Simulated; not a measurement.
**Ta: a failed or faulty run and its cure**

System: Ta (Fm-3m, 1 atom in the cell).
Method of the first run: DFT, r2SCAN, plane waves, PAW.

The structure derives from an entry of the Crystallography Open Database. Text and figures count atoms from 1; the logs count them from 0 in places.

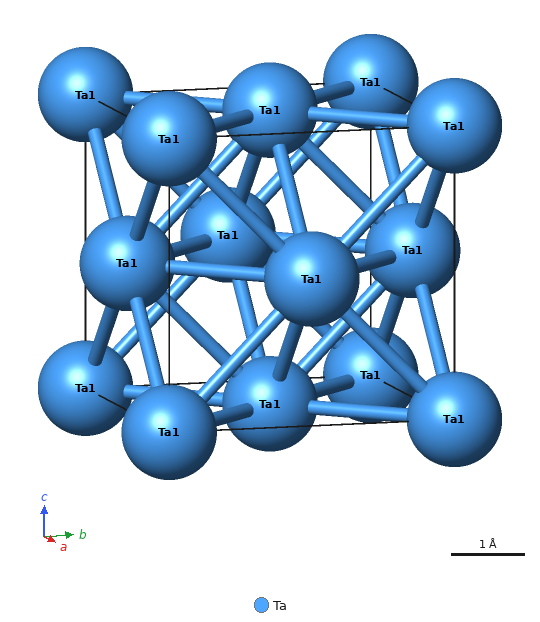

Fig. 1: The structure (ball-and-stick view of the cell 4 times as large as that of the calculation, set on its symmetry axes, seen slightly off an axis; atoms are numbered from 1 in the order of the input). An atom can appear more than once, as a periodic image. Near neighbours in the periodic cell (some may lie outside the picture): Ta has 12 Ta at 2.91 Å.

**Input file, the first run**
```yaml
crystal:
  lattice:
    - [0.0, 2.0609791863, 2.0609791863]
    - [2.0609791863, 0.0, 2.0609791863]
    - [2.0609791863, 2.0609791863, 0.0]
  atoms:
    - { symbol: TAx, position: [0.0, 0.0, 0.0] }
basis:
  ecutwfc: 500
kpoints:
  mp_grid: { grid: [18, 18, 18] }
hamiltonian:
  xc: r2scan
scf:
  occupations: { method: gaussian, width: 0.1 }
  max_iter: 75
output:
  forces: true
  eigenvalues: true
  stress: true
```

Launched with:
```bash
dft run input.yaml --threads 1 --pin off --max-ram 2560MiB --backend cpu --events-out ev --progress --plain --runs-dir out
```

Hardware: 1 thread of Arm Neoverse V2, 24 GiB of memory available, shared host.

**Output (the first run)**
```
Error: YAML parse error: error: line 7 column 17: `TAx` is not an element symbol (H … Og, case-exact)
 --> <input>:7:17
  |
5 |     - [2.0609791863, 2.0609791863, 0.0]
6 |   atoms:
7 |     - { symbol: TAx, position: [0.0, 0.0, 0.0] }
  |                 ^ `TAx` is not an element symbol (H … Og, case-exact)
8 | basis:
9 |   ecutwfc: 500
  |
```

Question: What went wrong, and how is the input to be mended?

Answer: This input holds a deliberate fault: an unknown element (`crystal.atoms[0].symbol`). The program refused the input: “YAML parse error: error: line 7 column 17: `TAx` is not an element symbol (H … Og, case-exact) --> <input>:7:17 | 5 | - [2.0609791863, 2.0609791863, 0.0] 6 | atoms: 7 | - { symbol: TAx, position: [0.0, 0.0, 0.0] } | ^ `TAx` is not an element symbol (H … Og, case-exact) 8 | basis: 9 | ecutwfc: 500 |”

A run of the same system that converges differs from this input as follows (lines with − go, lines with + come):
```diff
-    - { symbol: TAx, position: [0.0, 0.0, 0.0] }
+    - { symbol: Ta, position: [0.0, 0.0, 0.0] }
-  max_iter: 75
```

**Output, shortened to warnings, some set-up lines, iterations and results (the second run)**
```
Basis set: ecut = 500 eV, 459 PW (Γ), exchange–correlation on 96×96×96 points (64 copies of the dense FFT grid, shifted against one another)
Symmetry: 48 space group operations
k-points: 195 of 5832
Initial density: superposition of atomic densities (neutral atoms: chi_scale 0, normalization atom), corrected by the library's trained network
[...]
SCF iter   1: F=—  HF=-9944.007671 eV  |F-HF|=—  |Δ(HF+E_count)|=         —  Δρ=6.88e-3  dr2=2.30e-3  dr2_τ=1.91e-2  ethr=1.77e-3  ⟨swp⟩=5.8  Hψ=12859  notcnv=0
SCF iter   2: F=—  HF=-9944.030992 eV  |F-HF|=—  |Δ(HF+E_count)|=   2.33e-2  Δρ=4.25e-3  dr2=9.91e-4  dr2_τ=2.53e-4  ethr=1.77e-5  ⟨swp⟩=2.5  Hψ=5455  notcnv=0  defer=67
SCF iter   3: F=—  HF=-9944.032146 eV  |F-HF|=—  |Δ(HF+E_count)|=   1.15e-3  Δρ=5.02e-4  dr2=4.08e-5  dr2_τ=1.99e-5  ethr=7.63e-6  ⟨swp⟩=2.0  Hψ=3018  notcnv=0  defer=67
SCF iter   4: F=—  HF=-9944.032143 eV  |F-HF|=—  |Δ(HF+E_count)|=   3.08e-6  Δρ=2.26e-4  dr2=3.90e-6  dr2_τ=1.46e-6  ethr=3.14e-7  ⟨swp⟩=2.1  Hψ=2985  notcnv=0  defer=67
SCF iter   5: F=—  HF=-9944.032145 eV  |F-HF|=—  |Δ(HF+E_count)|=   2.20e-6  Δρ=1.02e-4  dr2=7.70e-7  dr2_τ=2.28e-7  ethr=3.00e-8  ⟨swp⟩=1.1  Hψ=2178  notcnv=0  defer=67
SCF iter   6: F=-9944.032146 eV  HF=-9944.032146 eV  |F-HF|=1.41e-8  |Δ(HF+E_count)|=   2.98e-7  Δρ=2.19e-5  dr2=3.54e-8  dr2_τ=2.12e-8  ethr=7.69e-10  ⟨swp⟩=4.3  Hψ=8902  …
SCF 1 converged in 6 iterations: F = -9944.032146 eV  dr2 = 3.54e-8
SCF converged after 6 iterations
Free energy (F): -9944.032146 eV
Harris-Foulkes:  -9944.032146 eV  (|F-HF|=1.41e-8)
Internal energy: -9944.026267 eV  (E = F + TS)
E sigma→0 (E₀):  -9944.029206 eV
Entropy (-TS):   -0.005878 eV (-5.878 meV/atom)
Fermi energy:    19.528754 eV
--- Per-component energies (eV) ---
  E_band       = -108.052290
  E_kinetic    = 368.474878
  E_local      = -531.192051  (includes V_loc(G=0)·N_el)
  E_nonlocal   = 15.092727
  E_hartree    = 185.822451
  E_xc         = -204.931993
  E_vxc        = -222.717850  (∫ρ·V_xc dr)
  E_paw        = -8423.120468  (= ΣΔE_a)
  E_vpaw       = -120.558235  (= ΣTr[D̂ρ^β])
  E_aug_tail   = 0.000083  (compensation charges beyond the density's cutoff)
  E_vtau       = 11.203280  (kinetic-family band-sum trace: ∫τ·v_τ [+ j·A + Jᵃ·Aᵃ] dr)
  E_ewald      = -1353.415614
  E_core_change = -0.756280  (= ΣΔE_core)
  E_smearing   = -0.005878  (= −TS)
  E_closure    = 0.000000  (closes the sum)
  Σ components = -9944.032146   (vs F -9944.032146, Δ=0.00e0)
--- Forces (eV/Å), atoms counted from 1 ---
  atom   1  Ta    -0.00000000    -0.00000000    -0.00000000
  max |Σ_I F_I| component: 4.93e-32 eV/Å
--- Stress (GPa, compression-positive) ---
       13.700020      -0.000000       0.000000
       -0.000000      13.700020       0.000000
        0.000000       0.000000      13.700020
  P = ⅓ Tr σ = 13.7000 GPa (137.000 kbar)
```

**The two runs side by side**

```tsv
quantity	the first run	the second run
outcome	refused	converged
free energy per atom (eV)	–	−9944.0321
gap on the mesh (eV)	–	0.00
pressure (GPa)	–	13.70
volume per atom (Å³)	–	17.51
largest force (eV/Å)	–	0.000
SCF iterations	–	6
irreducible k-points	–	195
plane waves at Γ	–	459
```

Notes on the second run: Spin–orbit coupling is left out, which matters for Ta. The cell is under a pressure of 13.7 GPa at this level, so it is not at its volume of zero pressure.
